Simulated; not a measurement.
Convergence test: the smearing width is varied and all else is held.
- system: TiO (P-62m, 6 atoms in the cell)
- method: unnamed code, DFT r2SCAN, scalar-relativistic, plane waves, PAW; cutoff 500 eV, 12×12×12 k-mesh, Gaussian smearing
ΔE is the free energy less its value at the smallest setting, 0.01 eV.
Dashed lines or grey bands mark the tolerance: 1 meV/atom and 0.1 GPa.
Values: 0.3 eV, 0.1 eV, 0.02 eV and 0.01 eV.

**How do the results converge (to 1 meV/atom and 0.1 GPa)?**

The free energy is within 1 meV/atom of the smallest setting's value from 0.1 eV down. It is off by −2.5 meV/atom at 0.3 eV. The pressure is within 0.1 GPa of the smallest setting's value at every setting shown, 0.3 eV included. The largest deviation is 0.08 GPa. The free energy falls with the width because it holds the −TS term of the fractional occupations.

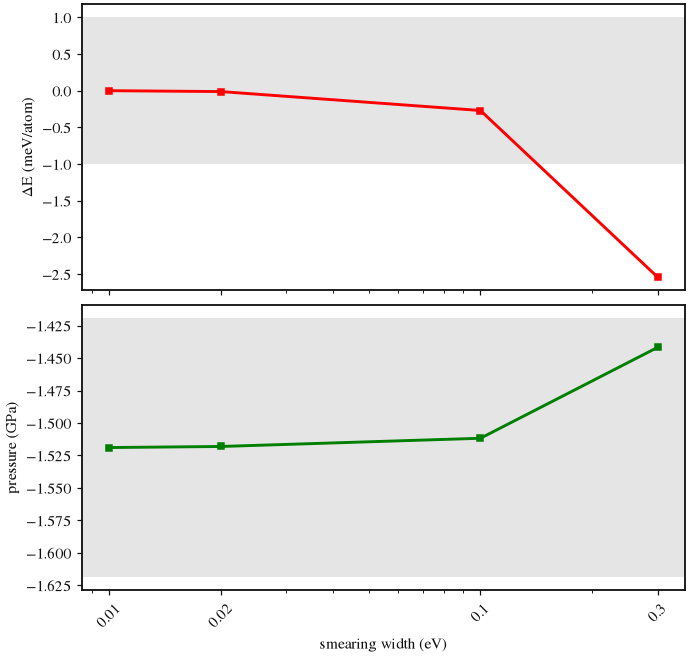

Cost: 4 timed runs behind this (r2SCAN single point; inputs of 6 atoms) took 86 s to 2.1 min of wall time each, on one thread of Intel Xeon at 2.5 GHz (Skylake/Cascade Lake). The hosts were shared, and the program was a development build.
